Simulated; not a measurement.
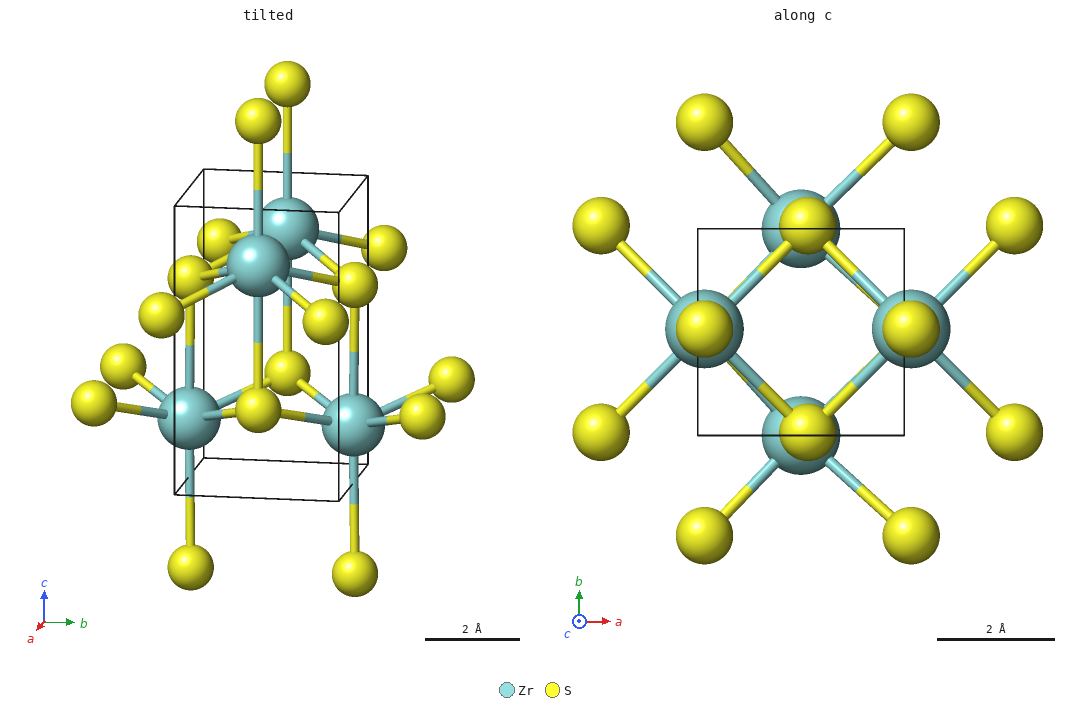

Crystal structure, ball-and-stick style, seen slightly off an axis and along the c axis. The wireframe shows the unit cell. Some neighbours outside the box are added.

ZrS, a = 3.55 Å, b = 3.55 Å, c = 6.31 Å, α = 90.00°, β = 90.00°, γ = 90.00°.

Computational set-up: unnamed code, DFT PBEsol, scalar-relativistic, plane waves, PAW, a 420 eV plane-wave basis, a 10×10×6 grid in reciprocal space, Gaussian smearing of 0.1 eV, no spin polarisation.

What is the band gap, if any?

Answer. No gap: in this calculation bands cross the Fermi level.

Give the pressure and its sign.

Answer. The computed pressure is -9.6 GPa (stretched: it would shrink). The stress isn't hydrostatic: its largest component is 12.4 GPa in size.

The cell started as a structure as deposited in the Crystallography Open Database. The cell was then strained or its atoms displaced on purpose. It was run through an electronic-structure code as a DFT input.

At this level of theory the cell isn't at rest (stretched, at -10 GPa and force components up to 0.9 eV/Å), so its distances can differ from those at equilibrium, the more so the softer the solid.

Run time: the PBEsol single point behind this (4 atoms in its input) took 71 s (wall time) on one thread (processor not recorded). Command: `dft run input.yaml --threads 1 --pin off --max-ram 1331MiB --backend cpu --events-out ev --progress --plain --runs-dir out`. The program was a development build.
